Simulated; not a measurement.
Consider SiMo$_{3}$.

```
CELL_PARAMETERS angstrom
4.89300 0.00000 0.00000
0.00000 4.89300 0.00000
0.00000 0.00000 4.89300
ATOMIC_POSITIONS crystal
Si 0.00000 0.00000 0.00000
Si 0.50000 0.50000 0.50000
Mo 0.25000 0.00000 0.50000
Mo 0.50000 0.75000 0.00000
Mo 0.75000 0.00000 0.50000
Mo 0.50000 0.25000 0.00000
Mo 0.00000 0.50000 0.75000
Mo 0.00000 0.50000 0.25000
```

Space group Pm-3n; computed pressure about 2 GPa in this cell; computed without spin polarisation.

Computed with DFT, PBE, plane-wave PAW, default files, scalar-relativistic.

### Predict the valence pseudo-density and electron localisation function between the atoms.

Mo–Mo (2.45 Å): the density is about 0.63 e/Å³ at the midpoint; the ELF is about 0.30 at the midpoint.
Si–Mo (2.74 Å): ρ is about 0.31 e/Å³ halfway; the ELF peaks at about 0.65 in the valence shell of Si, 0.9 Å from its nucleus, and is about 0.30 at the midpoint.

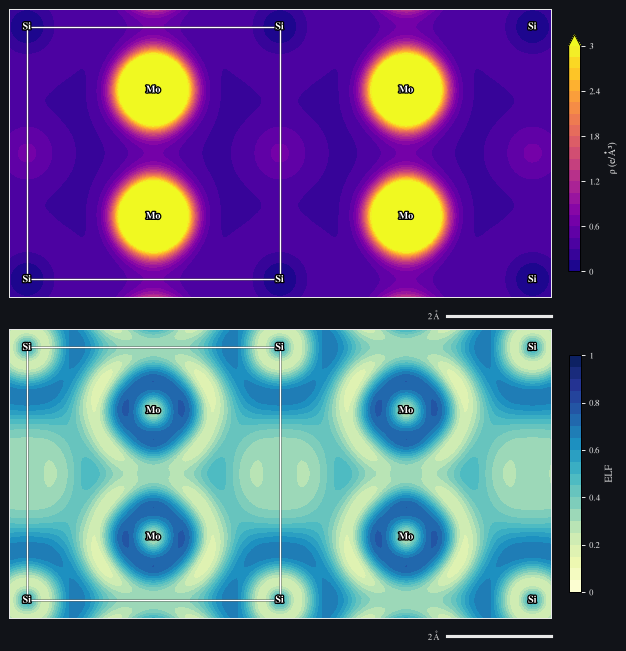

Computed valence pseudo-density and electron localisation function on the (010) plane of the conventional cell, in this order. 

Run time: the run behind this (8 atoms in its input) took 15 s on one thread of Intel Xeon 6975P-C (Granite Rapids), with a peak memory of 0.64 GiB. Command: `dft run input.yaml --threads 1 --pin off --max-ram 3072MiB --backend cpu --events-out ev --progress --plain --runs-dir out`. The host was shared with other jobs. The program was a development build.
